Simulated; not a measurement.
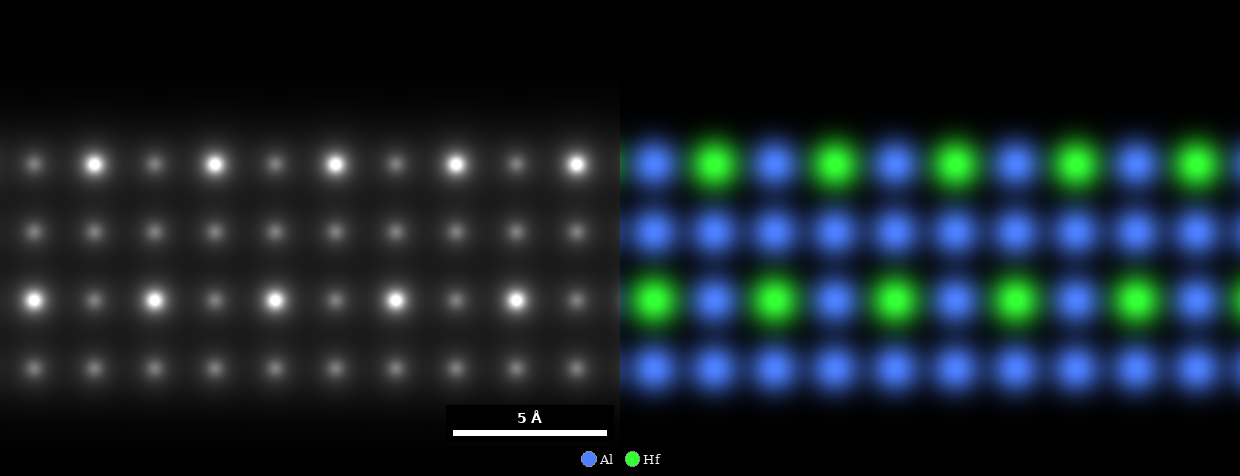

Cross-section of a (001) slab of HfAl3 (I4/mmm), seen along a direction in its plane, the normal pointing up. Computed as the sum of neutral-atom potentials (tabulated electron scattering factors, B = 0.5 Å²) projected along the beam and smoothed by 0.25 Å; brighter is more positive. The display is stretched by a gamma of 0.7; percentages refer to the linear signal. Model: coordinates from a relaxation in a fixed cell under constraints with DFT PBE, scalar-relativistic, plane waves, PAW. The right panel is a simulated map of the elements in the same area (atoms counted along the beam, one colour per element).

Q: How many atomic planes does the slab have, and what do they hold from top to bottom?

A: 4 planes (atoms within 0.35 Å in height count as one plane):

```json
{"plane": "1", "content": "HfAl", "depth below the top plane (Å)": "0.0"}
{"plane": "2", "content": "Al", "depth below the top plane (Å)": "2.2"}
{"plane": "3", "content": "HfAl", "depth below the top plane (Å)": "4.5"}
{"plane": "4", "content": "Al", "depth below the top plane (Å)": "6.7"}
```

Q: How thick is it, and how does it end on either side?

A: The outermost planes are 6.7 Å apart. The upper face ends in HfAl and the lower in Al, so the sequence of planes is different from the two sides.

Timing: the PBE relaxation behind this (8 atoms in its input) needed 38 s on one thread (processor not recorded). Command: `dft run input.yaml --threads 1 --pin off --max-ram 3072MiB --backend cpu --events-out ev --progress --plain --runs-dir out`. The program was a development build.
